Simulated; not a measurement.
**WN₂: single-point calculation (part 1 of 3)**

WN₂ (slab, 12 atoms in the cell), computed with DFT, PBE, plane waves, PAW, Ueff = 8 eV on W d, no spin polarisation.

The structure derives from an entry of the Crystallography Open Database. Figures and captions count atoms from 1; the log counts them from 0 in places.

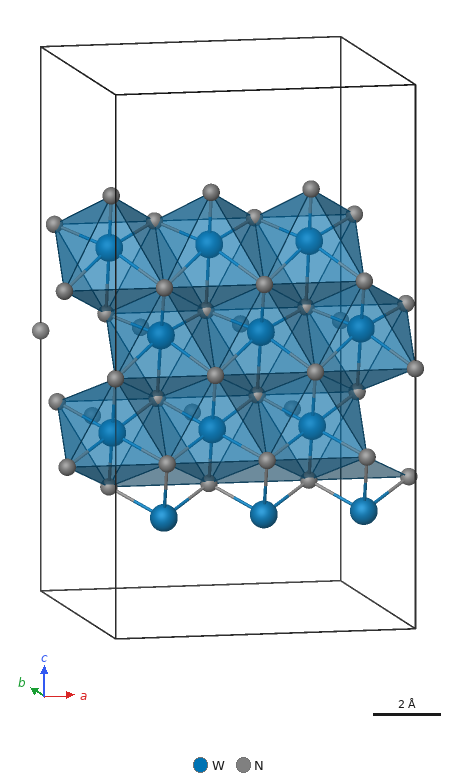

**Figure 1.** The input geometry (polyhedral view of the 3 × 1 repeat of the cell, with the vacuum cut short, seen slightly off an axis; polyhedra are completed across the faces of the cell). An atom can appear more than once, as a periodic image.

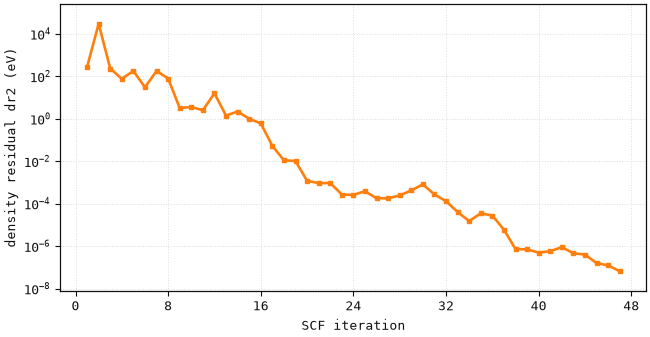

**Figure 2.** Convergence of the self-consistent field: density residual dr2 against the SCF iteration. The residual falls unevenly and jumps up by a factor of two or more 5 times on the way down.

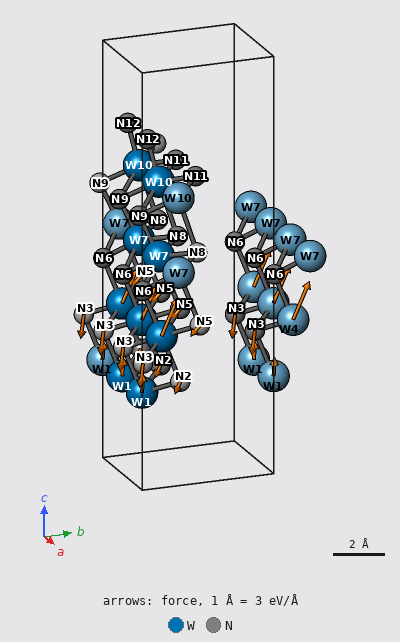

**Figure 3.** Forces on the atoms as orange arrows (ball-and-stick view of the 2 × 1 repeat of the cell, with the vacuum cut short, seen slightly off an axis; neighbours outside the cell are drawn fainter; atoms are numbered from 1 in the order of the input); the smallest are left out. The largest act on W4 (5.05 eV/Å); N3 (3.04 eV/Å); W1 (2.32 eV/Å); N5 (1.79 eV/Å), among others. The geometry is not a stationary point of this energy.

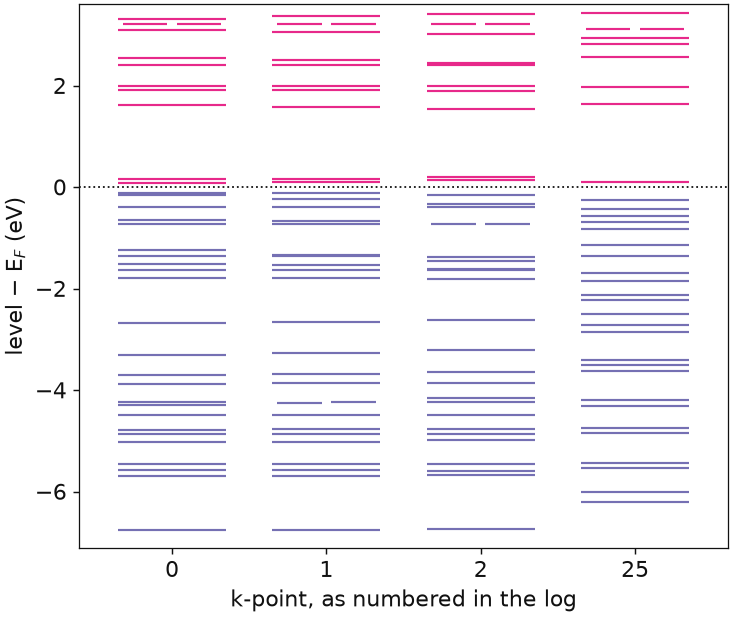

**Figure 4.** Kohn–Sham levels near the Fermi level (dotted) at the few k-points that the log prints; levels within 0.02 eV of each other stand side by side. The system is metallic on the full mesh.

These pictures come from the run below.

**Input**
```yaml
crystal:
  lattice:
    - [3.0178077053, 0.0, 0.0]
    - [-1.5089038527, 5.7713587096, 0.0]
    - [0.0, 0.0, 26.6299656426]
  atoms:
    - { symbol: W, position: [0.5341772412, 0.0683544824, 0.3191892965] }
    - { symbol: "N", position: [0.1346120902, 0.2692241803, 0.3456348604] }
    - { symbol: "N", position: [0.4679196334, 0.9358392668, 0.3897604753] }
    - { symbol: W, position: [0.0683544823, 0.1367089647, 0.4162060392] }
    - { symbol: "N", position: [0.6687893313, 0.3375786626, 0.4426516032] }
    - { symbol: "N", position: [0.0020968746, 0.0041937492, 0.486777218] }
    - { symbol: W, position: [0.5935873717, 0.1869459323, 0.524702873] }
    - { symbol: "N", position: [0.1940151624, 0.3879048717, 0.5402672065] }
    - { symbol: "N", position: [0.5238105811, 0.047507484, 0.5881901884] }
    - { symbol: W, position: [0.1280711852, 0.2559890282, 0.6247032971] }
    - { symbol: "N", position: [0.7233538816, 0.4465572603, 0.6428889766] }
    - { symbol: "N", position: [0.0884388851, 0.1767882994, 0.6898731747] }
basis:
  ecutwfc: 420
kpoints:
  mp_grid: { grid: [10, 5, 1] }
hamiltonian:
  xc: pbe
  hubbard: { sites: [{ species: W, l: d, u_eff: 8.0 }], double_counting: amf }
scf:
  occupations: { method: gaussian, width: 0.05 }
  algorithm: density_mixing
output:
  forces: true
  eigenvalues: true
efield:
  axis: 3
  dipole_correction: true
  ramp_width: 0.04
```

Run as:
```bash
dft run input.yaml --threads 2 --pin off --max-ram 5120MiB --backend cpu --events-out ev --progress --plain --runs-dir out
```

**Log**
```
W: projections on atomic orbitals take those of the free atom [Kr 4d10 4f14] 5s2 5p6 5d4 6s2, of charge +0.00 (hamiltonian.pseudopotentials.projection_atoms); the dataset's partial waves leave at most 6.5e-5 of an orbital's norm unspanned inside its sphere
N: projections on atomic orbitals take those of the free atom [He] 2s2 2p3, of charge +0.00 (hamiltonian.pseudopotentials.projection_atoms); the dataset's partial waves leave at most 9.3e-9 of an orbital's norm unspanned inside its sphere
Engine: dft, x86_64-unknown-linux-gnu
Pseudopotentials: kind: paw
Pseudopotential: W, paw, valence charge 14, recommended cutoff 420 eV (normal), W.paw
Pseudopotential: N, paw, valence charge 5, recommended cutoff 420 eV (normal), N.paw
Functional definition: PBE
  parameter kappa = 0.804
  parameter beta = 0.06672455060314922
  exchange = pbe_x(kappa = kappa, mu = beta*pi^2/3)
  correlation = pbe_c(beta = beta)
Crystal: 12 atoms, lattice volume = 463.810 Å³
Basis set: ecut = 420 eV, 8967 PW (Γ), exchange–correlation on 48×80×360 points (8 copies of the dense FFT grid, shifted against one another)
Bands: 60, of which v1, the nominal top of the filled ones, is band 48 counted from 1 (47 counted from 0)
Symmetry: 1 space group operations
Space group: P1 (ITA 1), of the structure as read, at distance tolerance 7.7e-5 Å
k-points: 26 of 50 (time reversal used)
Non-local potential: W, projectors of the file, l = 0: 3, l = 1: 2, l = 2: 2, l = 3: 1
Non-local potential: N, projectors of the file, l = 0: 2, l = 1: 2, l = 2: 1
PAW form: soft (Blöchl's): semilocal exchange-correlation on the pseudo side does not see the compensation charge
PAW one-centre angular grid: W, 590 points (default); XC on 64 Gauss nodes
PAW one-centre angular grid: N, 110 points (default); XC on 64 Gauss nodes
Initial density: superposition of atomic densities (neutral atoms: chi_scale 0, normalization atom)
Initial wavefunctions: pseudopotential atomic-orbital guess
Functional: x = pbe(κ = 0.804, μ = 0.2195149727645171), c = pbe(β = 0.06672455060314922)
```
